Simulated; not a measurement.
# GdFeAsO: what the fields show

The calculation's input:

```
crystal:
  lattice:
    - [3.996524, 0.0, 0.0]
    - [0.0, 3.996524, 0.0]
    - [0.0, 0.0, 9.110606]
  atoms:
    - { symbol: Gd, position: [0.0, 0.5, 0.377159], spin: 7.0 }
    - { symbol: Gd, position: [0.5, 0.0, 0.622841], spin: 7.0 }
    - { symbol: As, position: [0.5, 0.0, 0.182863] }
    - { symbol: As, position: [0.0, 0.5, 0.817137] }
    - { symbol: Fe, position: [0.5, 0.5, 0.0], spin: 3.0 }
    - { symbol: Fe, position: [0.0, 0.0, 0.0], spin: 3.0 }
    - { symbol: O, position: [0.5, 0.5, 0.5] }
    - { symbol: O, position: [0.0, 0.0, 0.5] }
hamiltonian:
  xc: pbe
  pseudopotentials: { kind: paw }
magnetization:
  spin_polarized: true
kpoints:
  mp_grid: { grid: [7, 7, 3] }
scf:
  occupations: { method: fermi_dirac, width: 0.05 }
output:
  forces: true
  stress: true
  eigenvalues: true
  write_density: true
  write_potential: true
  elf: true
  volumetric_format: npy
```

Run with:

```sh
dft run input.yaml --threads 4 --pin off --max-ram 10240MiB --backend cpu --events-out ev --progress --plain --runs-dir out
```

Below, planes, directions and counts refer to the conventional cell (a = 4.00 Å, b = 4.00 Å, c = 9.11 Å, α = 90.00°, β = 90.00°, γ = 90.00°).

Space group P4/nmm; a cell that goes back to a database of computed crystals (as listed there, or changed since), not necessarily the ambient phase; not relaxed (largest force 1.3 eV/Å); computed pressure about −7 GPa in this cell; the SCF solution may not be the lowest one; the program warned that another magnetic order may lie lower and a starting moment wasn't kept; spin-polarised.

Method: Kohn-Sham DFT of a periodic cell, PBE, built-in PAW.

In a PAW calculation such maps are meaningful between the atoms, not at the nuclei.

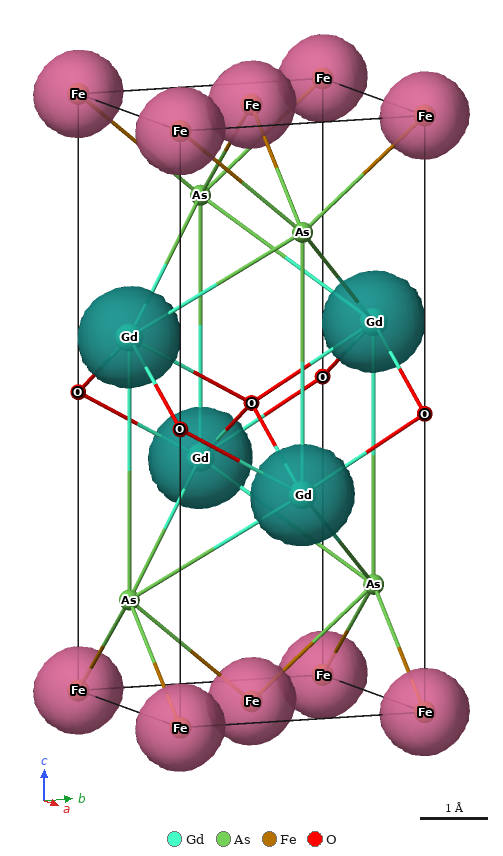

Figure 1. Isosurfaces of the magnetisation density (up minus down) at +0.6 (teal) and −0.6 e/Å³ (pink), seen slightly off an axis. Sticks mark near contacts.

Describe the spin distribution.

Answer. The largest spin moments sit on Gd: +6.8 μB (×2); Fe: −2.9 μB (×2) in one cell of 8 atoms: ferrimagnetic (opposed moments on unlike sites) in this solution. The cell of the calculation (8 atoms) carries 8.0 μB of net spin moment.

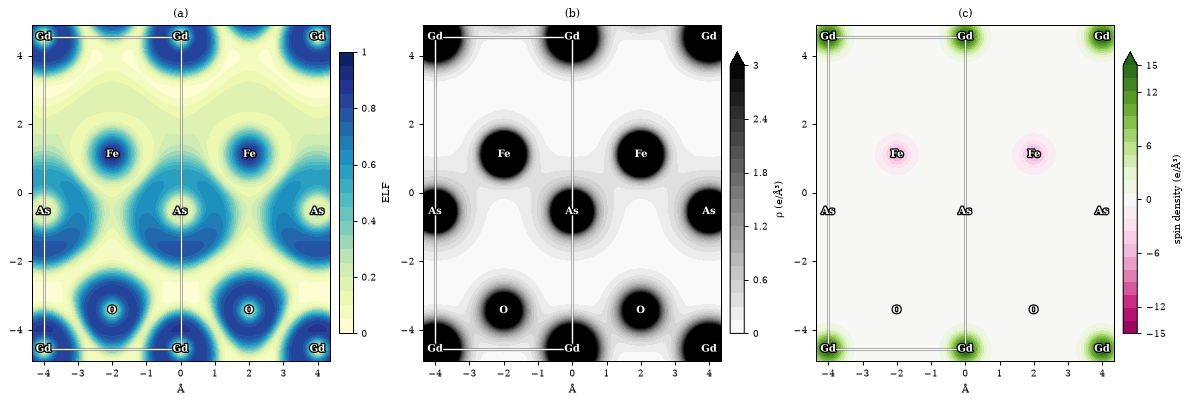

Figure 2. (a) ELF; (b) valence charge density (pseudo); (c) magnetisation density (up minus down) on the (100) plane of the conventional cell.

Describe what can be read from this map.

Answer. The section cuts through Gd, As, Fe and O sites. Gd–O (2.29 Å): the density is about 0.51 e/Å³ at the midpoint; the ELF peaks at about 0.85 in the valence shell of O, 0.6 Å from its nucleus, and drops to about 0.15 between the two atoms: no localised pair shows between them. Fe–As (2.60 Å): the density is about 0.34 e/Å³ at the midpoint; the ELF is about 0.45 at the midpoint. Between the atoms the lowest density in this plane is 0.04 e/Å³. The features right at Gd and Fe lie inside the PAW spheres, where the map follows smoothed inner orbitals and isn't to be read closely.

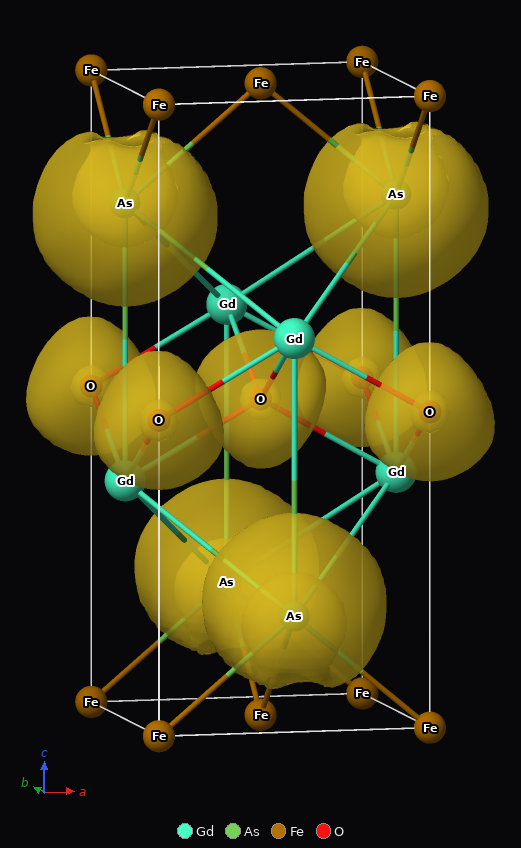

Figure 3. Isosurface of the electron localisation function at 0.6 (yellow), seen slightly off an axis. Core shells and regions of very low density are left out. Sticks mark near contacts.

Describe the localisation domains.

Answer. At this value the surface marks out two regions wrapped around As (the valence shell of each) and two regions wrapped around O (the valence shell of each), counted in one cell of 8 atoms. Any copies at cell faces, edges or corners count once.

Timing: the PBE single point behind this (8 atoms in its input) took 14 s of wall time on 4 threads of Intel Xeon Platinum 8559C (Emerald Rapids), with a peak memory of 0.98 GiB. The host was shared with other jobs. The program was a development build.
